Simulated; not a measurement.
A point defect in AlIn2N3. A set of calculations on one system.

Supercell: a = 8.10 Å, b = 8.10 Å, c = 11.65 Å, α = 103.86°, β = 108.81°, γ = 101.02°.

The calculation used DFT PBE, scalar-relativistic, plane waves, PAW.

Core electrons are frozen (PAW), so the maps are meaningful between the atoms, not at the nuclei.

### 1. The defect

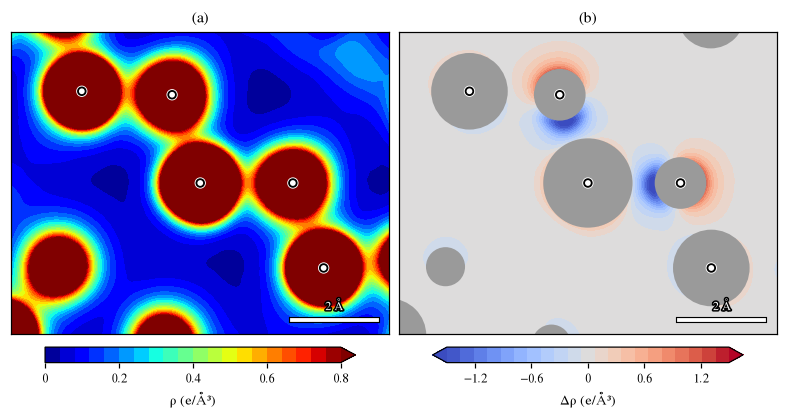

A point defect in AlIn2N3, in a 48-site supercell (relaxed): (a) valence pseudo-density and (b) its difference from the perfect crystal, on a plane through the defect site (centre) and two of its neighbours; periodic copies of the defect may show near the edges. Circles mark nuclei; grey discs cover the cores in (b).

Host space group Cmc2_1; k mesh 2×2×2, Gaussian smearing of 0.05 eV; spin-polarised. The host cell comes from a database of computed structures, not from a measurement. Periodic copies of the defect are only 8.1 Å apart, so its states may overlap. The defect started at one place with small seeded moments; other sites and spin states weren't tried.

**Which defect is it: interstitial H, an indium vacancy or Y on an aluminium site?**

Y on an aluminium site: the site holds an atom whose density differs from that of its host twins. Counted by group, the number of valence electrons is unchanged (the map also holds the semicore shells that the PAW files keep).

### 2. States near the Fermi level

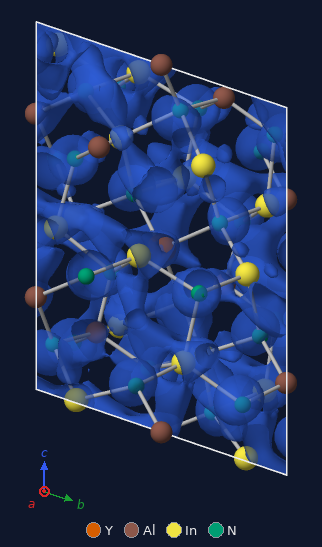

Y on an aluminium site in AlIn2N3 (48-site supercell, relaxed). Density of the Kohn–Sham states between +0.49 and +1.10 eV from the Fermi level (set midway between the highest filled and lowest empty level), scaled to one electron: blue surface at 0.002 1/Å³, in the supercell (defect at the centre) seen along the a axis.

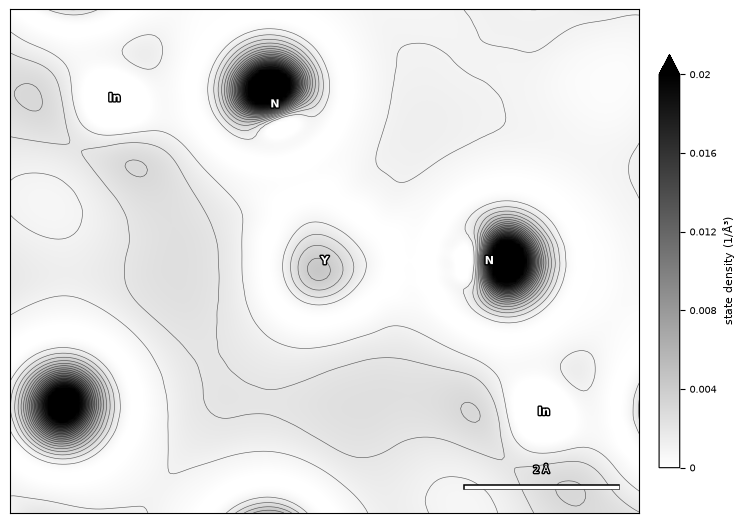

The same field as a map on a plane through the defect site (centre) and two of its neighbours; periodic copies of the defect may show near the edges.

**Describe this state.**

The state is spread over much of the cell: about 10 % lies on the five atoms within 2.3 Å of the site, out of 48. Shares are sums over atomic cells sized by the Bader volumes. Projected on a minimal set of atomic orbitals, a measure other than the cells, its character is N 2s (35 %), In 5s (35 %) and N 2p (10 %). The window holds 0.2 one-electron states a cell. The perfect supercell's gap on this k mesh is 0.9 eV (semilocal functionals narrow gaps, and a coarse mesh can miss the band edges).

### 3. Changing the charge

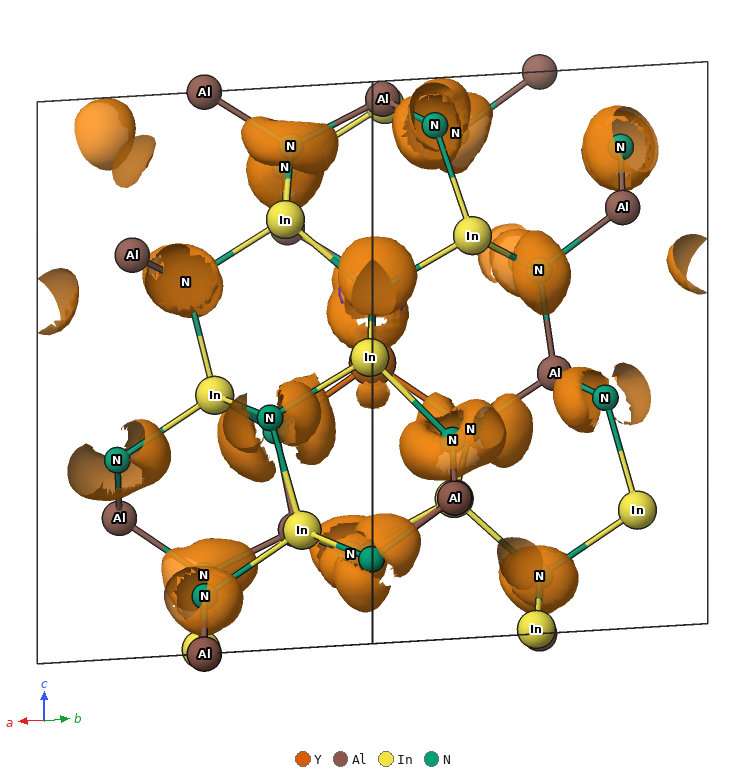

Y on an aluminium site in AlIn2N3 (48-site supercell, charge +1 at the neutral defect's positions). Change of density from the neutral defect, for each electron removed, positive where density is lost: orange surfaces at +0.003 and purple ones at −0.003 1/Å³, in the supercell (defect at the centre) seen along [110] (the regions close to the nuclei are left out). Cores are masked to 1.0 Å (Y), 0.8 Å (Al), 0.9 Å (In) and 0.6 Å (N).

Host space group Cmc2_1; k mesh 2×2×2, Gaussian smearing of 0.05 eV; spin-polarised; the charge is compensated by a uniform background, with no correction for the cell's size. The host cell comes from a database of computed structures, not from a measurement. Periodic copies of the defect are only 8.1 Å apart, so its states may overlap. The defect started at one place with small seeded moments; other sites and spin states weren't tried.

**Does the defect hold the charge?**

The map is the change of the whole density, so it holds the host's screening as well as the carrier: under 10 % of it stands above the even share that like atoms far from the site hold, and about 15 % lies on the five atoms within 2.3 Å of the site, out of 48.
- Shares are sums over atomic cells sized by the Bader volumes.
- Neither charge state keeps a moment in this calculation; in the one with an odd electron count both spins share partly filled bands, which isn't shown to be the ground state.
- The charged cell has no gap at its Fermi level and the moment changes by less than the charge: the charge is exchanged largely with partly filled bands or levels, so in this small cell it isn't a clean charge state of the defect, whatever the isolated defect does.

Timing: 5 timed runs behind this (inputs of 48 atoms) took 17 s to 5.1 min of wall time each (median 4.1 min), on 4 threads of Arm Neoverse V1. Launch command: `dft run input.yaml --threads 4 --pin off --max-ram 10240MiB --backend cpu --events-out ev --progress --plain --runs-dir out`. The machines were shared, and the program was a development build.
